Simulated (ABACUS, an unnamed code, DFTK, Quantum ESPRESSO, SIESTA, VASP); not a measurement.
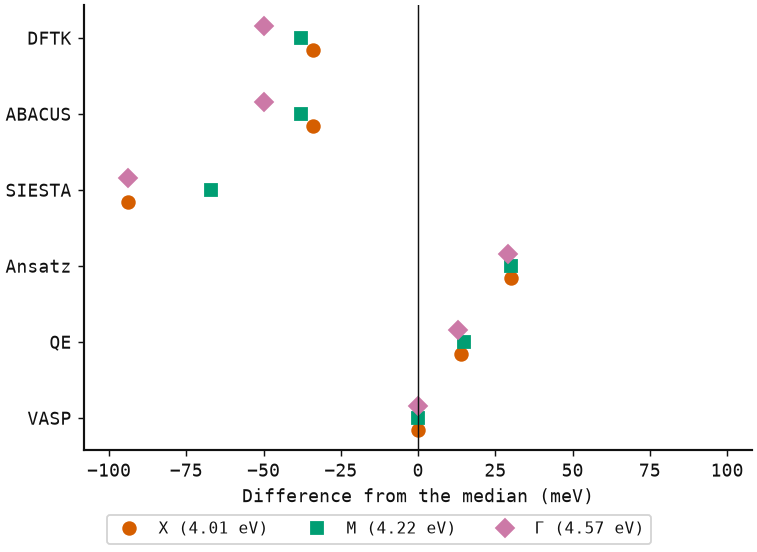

Lowest conduction level at each named k point, counted from the valence-band top at Γ, for MgO2, space group Pa-3, 12 atoms in the cell; cubic a = 4.829 Å. Six programs ran PBE (no spin polarisation, no spin-orbit coupling) on the same cell and 6×6×6 k mesh. The plot shows each result less the median of the plane-wave runs, which the legend gives. The cell is at 6 GPa in the unnamed code. The smallest gap over all k points computed is less than these values: 3.98 eV in the unnamed code, from the valence top at Γ to the conduction bottom at (0.167, 0.167, 0.333) in reduced coordinates.

> What spread should one expect between these programs?

The plane-wave programs (unnamed code, DFTK, ABACUS, VASP and Quantum ESPRESSO) agree within 79 meV at these points; their potentials differ as well, also in the shells treated as valence. SIESTA departs by up to −94 meV (at X).

```csv
program,kind,valence electrons,X (eV),M (eV),Γ (eV)
VASP,plane waves,56,4.012,4.218,4.567
Quantum ESPRESSO,plane waves,56,4.026,4.233,4.580
unnamed code,plane waves,88,4.042,4.248,4.596
SIESTA,local basis,88,3.918,4.151,4.473
ABACUS,plane waves,88,3.978,4.180,4.517
DFTK,plane waves,88,3.978,4.180,4.517
```

Settings. VASP PAW PBE potentials, release 64 (Mg, O), 520 eV cutoff, Gaussian smearing of 0.012 eV (VASP 6.6.1). SSSP 1.3 efficiency PBE, 748 eV cutoff, Fermi-Dirac smearing of 0.05 eV (Quantum ESPRESSO). Unnamed-code PAW, 420 eV cutoff, Gaussian smearing of 0.014 eV (unnamed code). PseudoDojo 0.4 standard (PBE files), Fermi-Dirac smearing of 0.05 eV (SIESTA). PseudoDojo NC SR 0.4.1 PBE standard, 1143 eV cutoff, Fermi-Dirac smearing of 0.05 eV (ABACUS 3.10.1). dojo.nc.sr.pbe.v0_4_1.standard.upf (PBE), 1143 eV cutoff, Fermi-Dirac smearing of 0.05 eV (DFTK 0.8.2).

LDA, GGA and most meta-GGA functionals understate gaps. The cell is a database's computed one. SIESTA: the basis of atomic orbitals isn't converged, which shifts gaps and empty levels.

Time and hardware:

|  | unnamed code | DFTK | ABACUS | VASP | Quantum ESPRESSO | SIESTA |
| --- | --- | --- | --- | --- | --- | --- |
| wall time | 4.1 s | — | — | — | — | — |
| run on | 4 threads | 1 thread | 4 cores (one MPI rank each) | 1 core | 2 cores (one MPI rank each) | 1 thread |
| processor | Arm Neoverse V1 | Intel Xeon Platinum 8488C (Sapphire Rapids) | Intel Xeon Platinum 8488C (Sapphire Rapids) | Intel Xeon Platinum 8375C (Ice Lake) | Arm Neoverse V2 | Arm Neoverse V1 |
| launch command | `dft run input.yaml --threads 4 --pin off --max-ram 11264MiB --backend cpu --events-out ev --progress --plain --runs-dir out` | `julia --threads=1 run.jl` | `OMP_NUM_THREADS=1 mpirun -np 4 abacus > log` | `mpirun -np 1 vasp_std > vasp.out` | `OMP_NUM_THREADS=1 mpirun -n 2 pw.x -nk 2 -in pw.in > pw.out` | `siesta < MgO2.fdf > MgO2.out 2>&1` |

Each run was timed once on a shared host, so it is rough. A run may also have computed things that aren't shown. The unnamed code was a development build. Quantum ESPRESSO was version 7.5.
